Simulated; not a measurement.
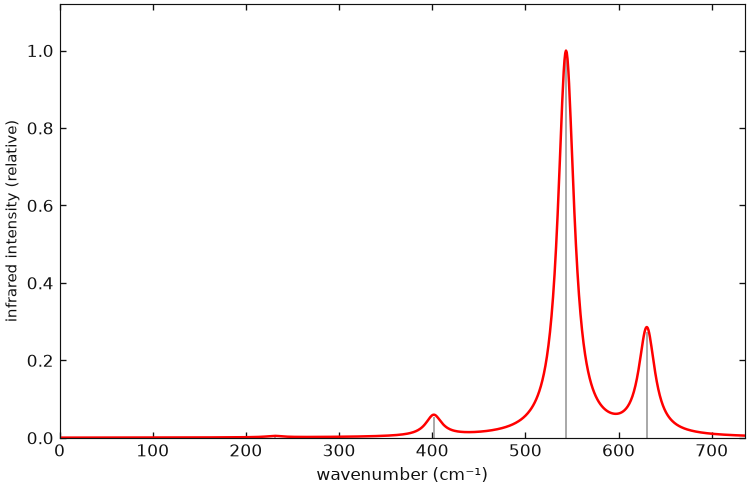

Plotted: infrared spectrum of the zone-centre phonons for AlGa₃N₄, space group P-43m (No. 215). Lines are broadened by Lorentzians of 21 cm⁻¹ full width; the spectrum is scaled to its strongest line. These are zero-field (TO) frequencies; inactive modes don't show.

Structure:
```yaml
crystal:
  lattice:
    - [4.49716, 0.00000, 0.00000]
    - [0.00000, 4.49716, 0.00000]
    - [0.00000, 0.00000, 4.49716]
  atoms:
    - { symbol: Al, position: [0.00000, 0.00000, 0.00000] }
    - { symbol: Ga, position: [0.50000, 0.50000, 0.00000] }
    - { symbol: Ga, position: [0.50000, 0.00000, 0.50000] }
    - { symbol: Ga, position: [0.00000, 0.50000, 0.50000] }
    - { symbol: N, position: [0.75502, 0.75502, 0.24498] }
    - { symbol: N, position: [0.75502, 0.24498, 0.75502] }
    - { symbol: N, position: [0.24498, 0.75502, 0.75502] }
    - { symbol: N, position: [0.24498, 0.24498, 0.24498] }
```

Method: infrared-active and silent optical phonons at the zone centre of an insulator with atoms at rest in the given cell, intensity summed over the level, zero macroscopic field, imaginary frequencies are negative; PAW. Level: PBEsol, no spin polarisation.

```json
{"setting": "wave cutoff", "value": "420 eV"}
{"setting": "k mesh", "value": "6×6×6"}
{"setting": "occupations", "value": "fixed"}
{"setting": "volume relative to the relaxed cell", "value": "1.02"}
```

Question: Which are the strongest infrared lines?

Answer: The strongest infrared line is at 543.7 cm⁻¹, followed by 630.4 (27 % of it).

Keep in mind: response not fully shown to be converged on the k mesh.

The computed values:

| frequency (cm⁻¹) | degeneracy | infrared ((D/Å)²/amu) |
| --- | --- | --- |
| 188.0 | 3 | 0 |
| 230.8 | 3 | 0.462 |
| 401.7 | 3 | 7.05 |
| 543.7 | 3 | 131 |
| 576.5 | 3 | 0 |
| 630.4 | 3 | 35.6 |
| 654.3 | 2 | 0 |
| 675.3 | 1 | 0 |

The PBEsol phonon run behind this took 98 s of wall time on 2 threads of Intel Xeon 6975P-C (Granite Rapids), with a peak memory of 1.9 GiB. Command: `dft run input.yaml --threads 2 --pin off --max-ram 6144MiB --backend cpu --events-out ev --progress --plain --runs-dir out`. The host was shared with other jobs. The program was a development build.
